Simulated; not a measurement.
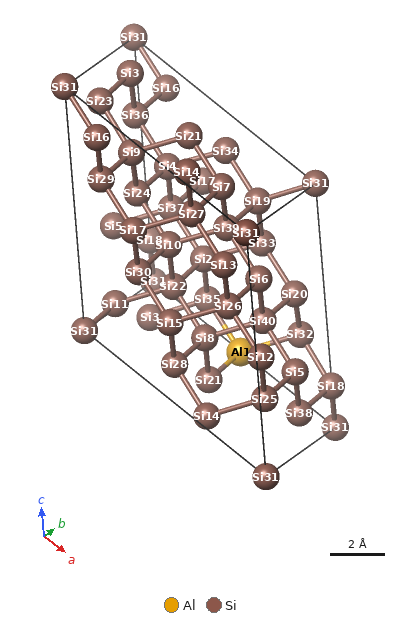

Fig. 1: The structure as given in the input (ball-and-stick view of the cell of the calculation, seen slightly off an axis; atoms are numbered from 1 in the order of the input). An atom can appear more than once, as a periodic image. Near neighbours in the periodic cell (some may lie outside the picture): Al has 4 Si at 2.43 Å; Si has 4 Si at 2.35 to 2.37 Å; Si has 1 Al at 2.43 Å and 3 Si at 2.35 to 2.36 Å.

## Two runs on AlSi₃₉

System: AlSi₃₉ (defect cell, 40 atoms in the cell, total charge +1).
Method of run A: DFT PBE, scalar-relativistic, plane waves, PAW, no spin polarisation.

The structure derives from a Materials Project entry. Text and figures count atoms from 1; the logs count them from 0 in places.

**Input, run A**
```yaml
crystal:
  lattice:
    - [-8.2051404881, 2.7350468294, -5.4700936587]
    - [8.2051404881, -2.7350468294, -5.4700936587]
    - [-2.7350468294, -8.2051404881, 5.4700936587]
  atoms:
    - { symbol: Al, position: [0.575, 0.775, 0.1] }
    - { symbol: Si, position: [0.4233549628, 0.7245956676, 0.4011192649] }
    - { symbol: Si, position: [0.1227694314, 0.6247708791, 1.0013899057] }
    - { symbol: Si, position: [0.2752290813, 0.6780549045, 0.7008226421] }
    - { symbol: Si, position: [0.9733681647, 0.5739870804, 0.2978156106] }
    - { symbol: Si, position: [0.825, 0.525, 0.6] }
    - { symbol: Si, position: [0.6719450955, 0.4727677376, 0.8971741768] }
    - { symbol: Si, position: [0.5233809734, 0.4213795257, 0.1986100943] }
    - { symbol: Si, position: [0.2234764027, 0.3222356979, 0.7988807351] }
    - { symbol: Si, position: [0.3744474459, 0.3766318353, 0.5006189157] }
    - { symbol: Si, position: [0.075, 0.275, 0.1] }
    - { symbol: Si, position: [0.9286204743, 0.2272305686, 0.4020014477] }
    - { symbol: Si, position: [0.7760129196, 0.1738285302, 0.6993810843] }
    - { symbol: Si, position: [0.6254043324, 0.1265235973, -0.0012407048] }
    - { symbol: Si, position: [0.4755935608, 0.0747709187, 0.3028258232] }
    - { symbol: Si, position: [0.1761714698, 0.9755525541, 0.9021843894] }
    - { symbol: Si, position: [0.325, 0.025, 0.6] }
    - { symbol: Si, position: [0.0277643021, 0.9266450372, 0.2012407048] }
    - { symbol: Si, position: [0.7252291209, 0.8266190266, 0.7979985523] }
    - { symbol: Si, position: [0.8772322624, 0.8744064392, 0.4991773579] }
    - { symbol: Si, position: [0.4969149361, 0.4921026249, -0.0028077648] }
    - { symbol: Si, position: [0.3498489595, 0.4498669142, 0.2994886371] }
    - { symbol: Si, position: [0.0503782771, 0.3503603224, 0.9005113629] }
    - { symbol: Si, position: [0.2021187135, 0.4040487261, 0.6031226979] }
    - { symbol: Si, position: [0.9001330858, 0.2996217229, 0.1999820453] }
    - { symbol: Si, position: [0.7517484829, 0.2502502215, 0.5004885453] }
    - { symbol: Si, position: [0.6012480627, 0.200345416, 0.798500536] }
    - { symbol: Si, position: [0.4510039844, 0.1478812865, 0.1019300125] }
    - { symbol: Si, position: [0.149654584, 0.04815512, 0.7009026467] }
    - { symbol: Si, position: [0.30184488, 0.1027475267, 0.401499464] }
    - { symbol: Si, position: [0.9996396776, 1.0001510405, 1.0000179547] }
    - { symbol: Si, position: [0.8578973751, 0.9550896103, 0.3048123111] }
    - { symbol: Si, position: [0.7009260282, 0.8989960156, 0.5968773021] }
    - { symbol: Si, position: [0.5502772992, 0.8530850639, 0.8951876889] }
    - { symbol: Si, position: [0.3949103897, 0.7997227008, 0.2028077648] }
    - { symbol: Si, position: [0.0997497785, 0.7002383238, 0.8014982614] }
    - { symbol: Si, position: [0.2472524733, 0.7487519373, 0.4990973533] }
    - { symbol: Si, position: [0.9459512739, 0.6490739718, 0.0980699875] }
    - { symbol: Si, position: [0.6497616762, 0.5512599376, 0.6995114547] }
    - { symbol: Si, position: [0.7987400624, 0.5982515171, 0.3985017386] }
  host:
    lattice:
      - [0.0, 2.7350468294, 2.7350468294]
      - [2.7350468294, 0.0, 2.7350468294]
      - [2.7350468294, 2.7350468294, 0.0]
    atoms:
      - { symbol: Si, position: [0.25, 0.25, 0.25] }
      - { symbol: Si, position: [0.0, 0.0, 0.0] }
total_charge: 1
basis:
  ecutwfc: 420
  xc_grid: 2
kpoints:
  mp_grid: { grid: [2, 2, 2], shift: [0.0, 0.0, 0.0] }
hamiltonian:
  xc: pbe
scf:
  occupations: { method: gaussian, width: 0.01 }
output:
  forces: true
  stress: false
  eigenvalues: true
  charged_corrections:
    defect_position: [0.575, 0.775, 0.1]
    epsilon: [[12.9823, 0.0, 0.0], [0.0, 12.9823, 0.0], [0.0, 0.0, 12.9823]]
  write_density: true
  write_potential: true
  elf: true
  volumetric_format: npy
relax:
  adjacent_minimum: "off"
  f_tol: 0.025
  max_steps: 45
```

Launched with:
```bash
dft run input.yaml --threads 4 --pin off --max-ram 10240MiB --backend cpu --events-out ev --progress --plain --runs-dir out
```

Hardware: 4 threads of Arm Neoverse N1, 24 GiB of memory available, shared host.

**Output, shortened to warnings, some set-up lines, iterations and results (run A)**
```
Basis set: ecut = 420 eV, 15995 PW (Γ), exchange–correlation on 144×144×144 points (8 copies of the dense FFT grid, shifted against one another)
Symmetry: 4 space group operations
k-points: 4 of 8
Initial density: superposition of atomic densities (neutral atoms scaled as one to the charged cell's electrons: chi_scale 0, normalization atom), corrected by the library's trained network
[...]
SCF iter   1: F=—  HF=-25338.933589 eV  |F-HF|=—  |Δ(HF+E_count)|=         —  Δρ=2.23e-3  dr2=1.14e-1  ethr=1.77e-3  ⟨swp⟩=6.5  Hψ=2299  notcnv=0  defer=63
SCF iter   2: F=—  HF=-25338.918921 eV  |F-HF|=—  |Δ(HF+E_count)|=   1.47e-2  Δρ=1.08e-3  dr2=1.39e-2  ethr=7.22e-5  ⟨swp⟩=2.5  Hψ=584  notcnv=0  defer=138
SCF iter   3: F=—  HF=-25338.917779 eV  |F-HF|=—  |Δ(HF+E_count)|=   1.14e-3  Δρ=3.14e-4  dr2=7.28e-4  ethr=8.77e-6  ⟨swp⟩=2.2  Hψ=541  notcnv=0  defer=138
SCF iter   4: F=—  HF=-25338.917932 eV  |F-HF|=—  |Δ(HF+E_count)|=   1.53e-4  Δρ=4.69e-5  dr2=3.61e-5  ethr=4.61e-7  ⟨swp⟩=2.8  Hψ=660  notcnv=0  defer=138
SCF iter   5: F=-25338.917953 eV  HF=-25338.917950 eV  |F-HF|=2.65e-6  |Δ(HF+E_count)|=   1.83e-5  Δρ=1.64e-5  dr2=3.91e-6  ethr=2.29e-8  ⟨swp⟩=2.0  Hψ=546  notcnv=0  …
[... 5 lines ...]
SCF iter   3: F=—  HF=-25338.924559 eV  |F-HF|=—  |Δ(HF+E_count)|=   5.59e-5  Δρ=4.42e-5  dr2=2.19e-5  ethr=3.22e-7  ⟨swp⟩=2.2  Hψ=602  notcnv=0  defer=138
SCF iter   4: F=—  HF=-25338.924413 eV  |F-HF|=—  |Δ(HF+E_count)|=   1.46e-4  Δρ=8.34e-6  dr2=8.77e-7  ethr=1.39e-8  ⟨swp⟩=2.0  Hψ=504  notcnv=0  defer=138
SCF iter   5: F=-25338.924413 eV  HF=-25338.924413 eV  |F-HF|=2.91e-8  |Δ(HF+E_count)|=   4.42e-7  Δρ=2.22e-6  dr2=6.27e-8  ethr=6.33e-11  ⟨swp⟩=16.2  Hψ=3821  notcnv=0
SCF 2 converged in 5 iterations: F = -25338.924413 eV  dr2 = 6.27e-8
relax step   2: F+E_penalty+E_count = -25338.92441339 eV  Δ(F+E_penalty+E_count) = -6.459e-3 eV  max|allowed force component| = 2.044e-2 eV/Å  Δτ_max = 0.0099 Å  (5 SCF …
SCF converged after 5 iterations
Free energy (F): -25338.924413 eV
Harris-Foulkes:  -25338.924413 eV  (|F-HF|=2.91e-8)
Internal energy: -25338.922166 eV  (E = F + TS)
E sigma→0 (E₀):  -25338.923290 eV
Entropy (-TS):   -0.002247 eV (-0.056 meV/atom)
Fermi energy:    5.564269 eV
--- Per-component energies (eV) ---
  E_band       = 152.162407
  E_kinetic    = 1571.042103
  E_local      = -1109.170272  (includes V_loc(G=0)·N_el)
  E_nonlocal   = 1018.192444
  E_hartree    = 301.304653
  E_xc         = -2176.649067
  E_vxc        = -1831.677109  (∫ρ·V_xc dr)
  E_paw        = -20464.282520  (= ΣΔE_a)
  E_vpaw       = -98.835171  (= ΣTr[D̂ρ^β])
  E_aug_tail   = 0.000246  (compensation charges beyond the density's cutoff)
  E_ewald      = -4479.359753
  E_smearing   = -0.002247  (= −TS)
  E_closure    = -0.000000  (closes the sum)
  E_deformation_potential = 12.296467  (in the stress; not in F)
  Σ components = -25338.924413   (vs F -25338.924413, Δ=0.00e0)
--- Forces (eV/Å), atoms counted from 1 ---
  atom   1  Al    -0.00000000    -0.00000000    -0.00000000
  atom   2  Si    -0.01894863    -0.00807421    -0.00256176
  atom   3  Si    -0.01810501     0.00708725    -0.01133928
  atom   4  Si    -0.00679075    -0.01385971     0.00824976
  atom   5  Si     0.00313152     0.00270586    -0.00525224
  atom   6  Si    -0.00000000     0.00000000    -0.00000000
  atom   7  Si     0.01385971    -0.00679075    -0.00824976
  atom   8  Si     0.01810501    -0.00708725    -0.01133928
  atom   9  Si     0.01894863     0.00807421    -0.00256176
  atom  10  Si     0.00270586    -0.00313152     0.00525224
  atom  11  Si    -0.00000000     0.00000000    -0.00000000
  atom  12  Si     0.00708725     0.01810501     0.01133928
  atom  13  Si    -0.00270586     0.00313152     0.00525224
  atom  14  Si     0.00807421    -0.01894863     0.00256176
  atom  15  Si    -0.01385971     0.00679075    -0.00824976
  atom  16  Si    -0.00313152    -0.00270586    -0.00525224
  atom  17  Si     0.00000000     0.00000000     0.00000000
  atom  18  Si    -0.00807421     0.01894863     0.00256176
  atom  19  Si    -0.00708725    -0.01810501     0.01133928
  atom  20  Si     0.00679075     0.01385971     0.00824976
  atom  21  Si    -0.02044105     0.00037749    -0.00215137
  atom  22  Si    -0.00172699     0.00297837    -0.00406517
  atom  23  Si     0.00172699    -0.00297837    -0.00406517
  atom  24  Si    -0.01381814    -0.01707994    -0.00708686
  atom  25  Si    -0.00297837    -0.00172699     0.00406517
  atom  26  Si    -0.00149820    -0.00039274     0.00097086
  atom  27  Si    -0.00692325     0.01456810     0.00550547
  atom  28  Si    -0.01707994     0.01381814     0.00708686
  atom  29  Si    -0.01456810    -0.00692325    -0.00550547
[...]
```

Run B used a changed input.

**The two runs side by side**

| quantity | run A | run B |
| --- | --- | --- |
| outcome | converged | converged |
| free energy per atom (eV) | −633.4731 | −633.1790 |
| gap on the mesh (eV) | 0.00 | 0.64 |
| largest force (eV/Å) | 0.023 | 0.021 |
| SCF iterations | 11 | 11 |
| irreducible k-points | 4 | 4 |
| wall time (shared host) | 32 s | 32 s |

Which change of the input explains these differences?

The change (lines with − go, lines with + come):
```diff
-total_charge: 1
+total_charge: -1
```

The total energies belong to different systems, so their difference says nothing on which is more stable or more accurate. A gap of 0.64 eV opens on the mesh, where run A has none. A charged cell is computed with a uniform neutralising background, so its energy and pressure depend on the cell and aren't those of a real crystal. The number of SCF iterations is the same.

**Output, shortened to warnings, some set-up lines, iterations and results (run B)**
```
Basis set: ecut = 420 eV, 15995 PW (Γ), exchange–correlation on 144×144×144 points (8 copies of the dense FFT grid, shifted against one another)
Symmetry: 4 space group operations
k-points: 4 of 8
Initial density: superposition of atomic densities (neutral atoms scaled as one to the charged cell's electrons: chi_scale 0, normalization atom), corrected by the library's trained network
[...]
SCF iter   1: F=—  HF=-25327.159329 eV  |F-HF|=—  |Δ(HF+E_count)|=         —  Δρ=1.84e-3  dr2=5.40e-2  ethr=1.77e-3  ⟨swp⟩=6.2  Hψ=2260  notcnv=0  defer=73
SCF iter   2: F=—  HF=-25327.154930 eV  |F-HF|=—  |Δ(HF+E_count)|=   4.40e-3  Δρ=9.60e-4  dr2=1.16e-2  ethr=3.37e-5  ⟨swp⟩=2.8  Hψ=644  notcnv=0  defer=135
SCF iter   3: F=—  HF=-25327.153584 eV  |F-HF|=—  |Δ(HF+E_count)|=   1.35e-3  Δρ=2.17e-4  dr2=7.62e-4  ethr=7.25e-6  ⟨swp⟩=2.5  Hψ=604  notcnv=0  defer=138
SCF iter   4: F=—  HF=-25327.153695 eV  |F-HF|=—  |Δ(HF+E_count)|=   1.10e-4  Δρ=5.16e-5  dr2=3.19e-5  ethr=4.76e-7  ⟨swp⟩=2.2  Hψ=567  notcnv=0  defer=138
SCF iter   5: F=-25327.153735 eV  HF=-25327.153734 eV  |F-HF|=1.35e-6  |Δ(HF+E_count)|=   3.90e-5  Δρ=1.47e-5  dr2=1.83e-6  ethr=1.99e-8  ⟨swp⟩=2.0  Hψ=662  notcnv=0  …
[... 5 lines ...]
SCF iter   3: F=—  HF=-25327.159165 eV  |F-HF|=—  |Δ(HF+E_count)|=   1.16e-4  Δρ=2.46e-5  dr2=9.78e-6  ethr=3.78e-7  ⟨swp⟩=2.8  Hψ=628  notcnv=0  defer=138
SCF iter   4: F=—  HF=-25327.159020 eV  |F-HF|=—  |Δ(HF+E_count)|=   1.44e-4  Δρ=8.72e-6  dr2=8.72e-7  ethr=6.11e-9  ⟨swp⟩=2.0  Hψ=519  notcnv=0  defer=138
SCF iter   5: F=-25327.159021 eV  HF=-25327.159021 eV  |F-HF|=6.58e-9  |Δ(HF+E_count)|=   4.37e-7  Δρ=2.07e-6  dr2=6.08e-8  ethr=6.25e-11  ⟨swp⟩=16.5  Hψ=3805  notcnv=0
SCF 2 converged in 5 iterations: F = -25327.159021 eV  dr2 = 6.08e-8
relax step   2: F+E_penalty+E_count = -25327.15902058 eV  Δ(F+E_penalty+E_count) = -5.285e-3 eV  max|allowed force component| = 1.943e-2 eV/Å  Δτ_max = 0.0098 Å  (5 SCF …
SCF converged after 5 iterations
Free energy (F): -25327.159021 eV
Harris-Foulkes:  -25327.159021 eV  (|F-HF|=6.58e-9)
Internal energy: -25327.159021 eV  (E = F + TS)
E sigma→0 (E₀):  -25327.159021 eV
Fermi energy:    6.395718 eV
--- Per-component energies (eV) ---
  E_band       = 163.849170
  E_kinetic    = 1600.072266
  E_local      = -1114.692623  (includes V_loc(G=0)·N_el)
  E_nonlocal   = 1025.351342
  E_hartree    = 306.188906
  E_xc         = -2197.201420
  E_vxc        = -1858.440622  (∫ρ·V_xc dr)
  E_paw        = -20466.609977  (= ΣΔE_a)
  E_vpaw       = -100.819098  (= ΣTr[D̂ρ^β])
  E_aug_tail   = 0.000244  (compensation charges beyond the density's cutoff)
  E_ewald      = -4480.267759
  E_smearing   = -0.000000  (= −TS)
  E_closure    = 0.000000  (closes the sum)
  E_deformation_potential = -12.296467  (in the stress; not in F)
  Σ components = -25327.159021   (vs F -25327.159021, Δ=0.00e0)
--- Forces (eV/Å), atoms counted from 1 ---
  atom   1  Al     0.00000000     0.00000000    -0.00000000
  atom   2  Si     0.00440713     0.01169971    -0.00019716
  atom   3  Si     0.01589452    -0.00077357     0.00361976
  atom   4  Si     0.00192939     0.00702168     0.00171938
  atom   5  Si    -0.00597416    -0.00123507     0.01057427
  atom   6  Si     0.00000000     0.00000000    -0.00000000
  atom   7  Si    -0.00702168     0.00192939    -0.00171938
  atom   8  Si    -0.01589452     0.00077357     0.00361976
  atom   9  Si    -0.00440713    -0.01169971    -0.00019716
  atom  10  Si    -0.00123507     0.00597416    -0.01057427
  atom  11  Si     0.00000000     0.00000000    -0.00000000
  atom  12  Si    -0.00077357    -0.01589452    -0.00361976
  atom  13  Si     0.00123507    -0.00597416    -0.01057427
  atom  14  Si    -0.01169971     0.00440713     0.00019716
  atom  15  Si     0.00702168    -0.00192939    -0.00171938
  atom  16  Si     0.00597416     0.00123507     0.01057427
  atom  17  Si     0.00000000     0.00000000    -0.00000000
  atom  18  Si     0.01169971    -0.00440713     0.00019716
  atom  19  Si     0.00077357     0.01589452    -0.00361976
  atom  20  Si    -0.00192939    -0.00702168     0.00171938
  atom  21  Si     0.00205095     0.00922456     0.00950215
  atom  22  Si     0.00309473    -0.00373318     0.00719171
  atom  23  Si    -0.00309473     0.00373318     0.00719171
  atom  24  Si     0.00702984     0.01943447     0.00578388
  atom  25  Si     0.00373318     0.00309473    -0.00719171
  atom  26  Si     0.00225396    -0.00125496     0.00336325
  atom  27  Si     0.00209128    -0.00707218     0.00281511
  atom  28  Si     0.01943447    -0.00702984    -0.00578388
  atom  29  Si     0.00707218     0.00209128    -0.00281511
[...]
```

For both runs: The cell is charged and computed with a neutralising background, so its energy and pressure depend on the cell and aren't those of a real crystal.
